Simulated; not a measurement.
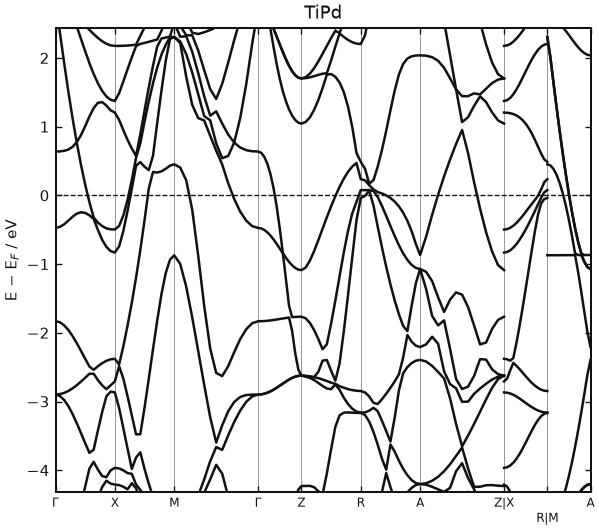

What does this figure show?

Band structure of TiPd, space group P4/mmm, 2 atoms in the cell (a = 2.815 Å, c = 3.866 Å (tetragonal axes)). PBEsol, built-in PAW, no spin polarisation, no spin-orbit coupling, 9×9×7 k mesh, 420 eV cutoff, Fermi-Dirac smearing of 0.05 eV. Energies are counted from the Fermi level.

A metal: bands cross the Fermi level along this path. At A the nearest levels lie 0.87 eV below and 2.04 eV above the Fermi level.

The PAW data sets were made with another functional. The cell is at −4 GPa in this functional. The cell comes from a database of computed structures, and whether it is the stable form of this composition wasn't checked. Bands are joined in order of energy, so crossings between the computed points show as kinks or gaps.

The PBEsol band structure behind this (2 atoms in its input) took 2.2 s on 2 threads of Intel Xeon 6975P-C (Granite Rapids), with a peak memory of 0.38 GiB. The host was shared, and the program was a development build.
